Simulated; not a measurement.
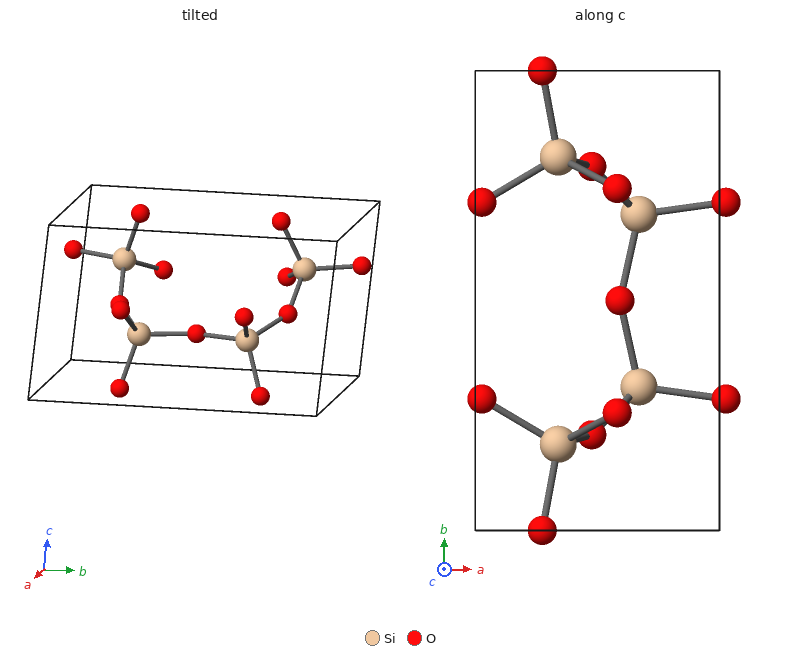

The figure gives a ball-and-stick picture of the atoms, viewed slightly off an axis and along the c axis. The edges of the conventional unit cell are marked. Cell: a = 5.079 Å, b = 8.393 Å, c = 5.141 Å, α = 90.00°, β = 118.62°, γ = 90.00°.

- Its composition is SiO$_{2}$.
- The symmetry is that of Pm (No. 6), on a primitive monoclinic lattice.
- Cell content 4 Si, 8 O; Z = 4.
- About every Si there are four O in a tetrahedral arrangement at about 1.6 Å. Each O has two Si in a bent arrangement at about 1.6 Å.
- The bonds build a three-dimensional framework.

The structure was taken from a structure listed in the Materials Project. Later steps of the study changed the cell or its atoms. The atoms were relaxed in a fixed cell with DFT PBE, scalar-relativistic, plane waves, PAW.

The PBE relaxation behind this (12 atoms in its input) took 88 s of wall time on 2 threads of Intel Xeon at 2.6 GHz (Ice Lake), with a peak memory of 0.7 GiB. The host was shared, so the time is rough. The program was a development build.
